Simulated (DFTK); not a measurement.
# B2W (P6/mmm) in DFTK: reference runs

Aim: a first look at B2W with PBE, on the cell as given.

Program: DFTK 0.8.2. These are calculated values, not measurements. Logs are shortened: lines on timing, memory, paths and dates and some standing lists are left out, and cuts for length are marked.

### 1 The crystal as given

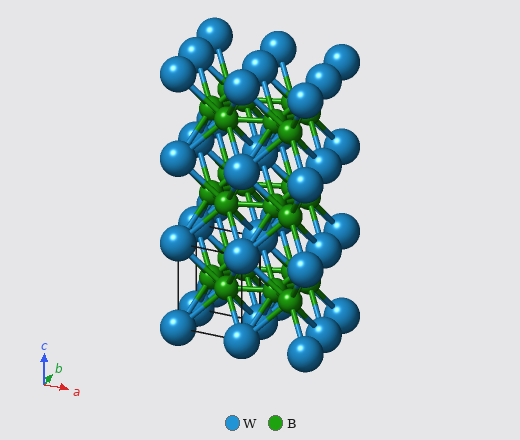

The structure, seen slightly off an axis (tungsten blue, boron green).

### 2 Single point, PBE

run.jl reads:

```julia
using DFTK
using PseudoPotentialData
using Unitful, UnitfulAtomic
using LinearAlgebra, Printf
include("save.jl")
disable_threading()

# lattice vectors are the columns
lattice = austrip(1u"Å") * [          3.02          -1.51            0.0;
                      0.0   2.6153967194            0.0;
                      0.0            0.0           3.05]
symbols   = [:W, :B, :B]
positions = [[0.0, 0.0, 0.0],
             [0.6666666667, 0.3333333333, 0.5],
             [0.3333333333, 0.6666666667, 0.5]]
pseudopotentials = PseudoFamily("dojo.nc.sr.pbe.v0_4_1.standard.upf")
elements = Dict(s => ElementPsp(s, pseudopotentials) for s in unique(symbols))
atoms    = [elements[s] for s in symbols]

build_model(lattice, positions; symmetries=true) =
    model_DFT(lattice, atoms, positions;
              functionals=PBE(),
              temperature=austrip(0.05u"eV"),
              smearing=Smearing.FermiDirac(),
              symmetries)
Ecut  = 38.0  # hartree
kgrid = [10, 10, 9]
tol   = 1e-6
to_GPa = ustrip(uconvert(u"GPa", 1u"hartree/bohr^3"))

model = build_model(lattice, positions)
basis = PlaneWaveBasis(model; Ecut, kgrid)
display(basis)
scfres = self_consistent_field(basis;
                               tol,
                               nbandsalg=AdaptiveBands(model; n_bands_converge=15))
display(scfres.energies)
@printf "Fermi level: %.6f eV\n" ustrip(auconvert(u"eV", something(scfres.εF, NaN)))
forces = compute_forces_cart(scfres)
println("Forces (eV/Å)")
for (s, f) in zip(symbols, forces)
    @printf "%-3s %12.6f %12.6f %12.6f\n" s ustrip.(auconvert.(u"eV/Å", f))...
end
stress = compute_stresses_cart(scfres)
println("Stress (GPa)")
display(round.(stress * to_GPa; digits=4))
println("Levels at the first k-point (eV): ", round.(ustrip.(auconvert.(u"eV", scfres.eigenvalues[1][1:scfres.n_bands_converge])); digits=4))
save_scf!(scfres; forces, stress)
```

Potentials or basis: dojo.nc.sr.pbe.v0_4_1.standard.upf (PBE).

The run is started by

```sh
> julia --threads=1 run.jl  # save.jl only writes the numbers to a file and isn't shown; printed stress counts tension as positive; times include loading and compiling
```

What it wrote:

```text
PlaneWaveBasis discretization:

    Ecut                 : 38.0 Ha
    fft_size             : (36, 36, 36), 46656 total points
    kgrid                : MonkhorstPack([10, 10, 9])
    num.   red. kpoints  : 900
    num. irred. kpoints  : 70

    Discretized Model(gga_x_pbe+gga_c_pbe, 3D):
        lattice (in Bohr)    : [5.70697   , -2.85349  , 0         ]
                               [0         , 4.94238   , 0         ]
                               [0         , 0         , 5.76366   ]
        unit cell volume     : 162.57 Bohr³

        atoms                : B₂W
        pseudopot. family    : PseudoFamily("dojo.nc.sr.pbe.v0_4_1.standard.upf")

        num. electrons       : 20
        spin polarization    : none
        temperature          : 0.0018375 Ha
        smearing             : DFTK.Smearing.FermiDirac()

        terms                : Kinetic()
                               AtomicLocal()
                               AtomicNonlocal()
                               Ewald(nothing)
                               PspCorrection()
                               Hartree()
                               Xc(gga_x_pbe, gga_c_pbe)
                               Entropy()
n     Energy            log10(ΔE)   log10(Δρ)   Diag   Δtime
---   ---------------   ---------   ---------   ----   ------
  1   -81.58650448982                   -0.63    5.9    7.53s
  2   -81.72354004586       -0.86       -1.26    3.1    4.35s
  3   -81.73039908358       -2.16       -1.77    3.3    4.85s
  4   -81.73050152052       -3.99       -2.44    1.0    3.31s
  5   -81.73052208554       -4.69       -3.08    3.0    4.62s
  6   -81.73052228598       -6.70       -4.06    2.5    4.41s
  7   -81.73052229926       -7.88       -4.54    4.2    5.14s
  8   -81.73052229980       -9.27       -5.21    2.0    3.72s
  9   -81.73052229983      -10.48       -5.85    2.8    4.21s
 10   -81.73052229983      -12.03       -6.58    2.8    3.41s
Energy breakdown (in Ha):
    Kinetic             25.0996224
    AtomicLocal         -43.7310794
    AtomicNonlocal      12.5910525
    Ewald               -67.5712851
    PspCorrection       2.2740072
    Hartree             8.8756588
    Xc                  -19.2681515
    Entropy             -0.0003471

    total               -81.730522299833
Fermi level: 19.749459 eV
Forces (eV/Å)
W      -0.000000     0.000000     0.000000
B      -0.000000     0.000000    -0.000000
B       0.000000    -0.000000     0.000000
Stress (GPa)
3×3 StaticArraysCore.SMatrix{3, 3, Float64, 9} with indices SOneTo(3)×SOneTo(3):
 -32.0105   -0.0      -0.0
   0.0     -32.0105    0.0
   0.0       0.0     -48.8217
Levels at the first k-point (eV): [-55.4427, -19.7768, -19.5167, -19.5167, 2.9418, 13.4441, 13.4441, 13.5648, 15.9753, 20.1442, 20.1442, 23.0953, 23.0953, 23.2252, 23.2252]
```

Run time: 1.8 min. Hardware: 1 thread of Intel Xeon 6975P-C (Granite Rapids), shared host; peak memory 1.9 GiB.

What came out:

* Free energy: -2224.0008 eV
* Pressure: 37.6 GPa
* Band gap on the k mesh: none (metal or under the smearing width)

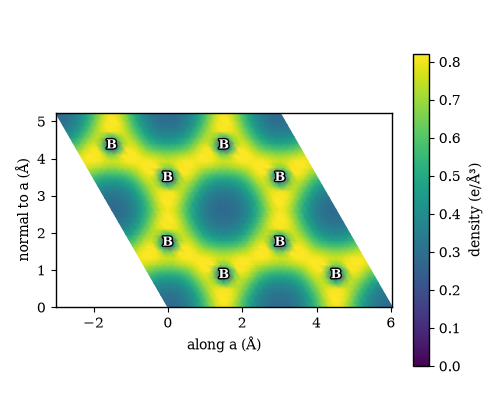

Electron density as the program wrote it (valence pseudo-density) in the ab plane at z = 0.500 (fractional), which holds B.

Caveat: a pressure of tens of GPa on the cell as given is suspect, and the run, the potentials or the cell itself is likely at fault. Spin-orbit coupling is left out, which matters for the levels of W.
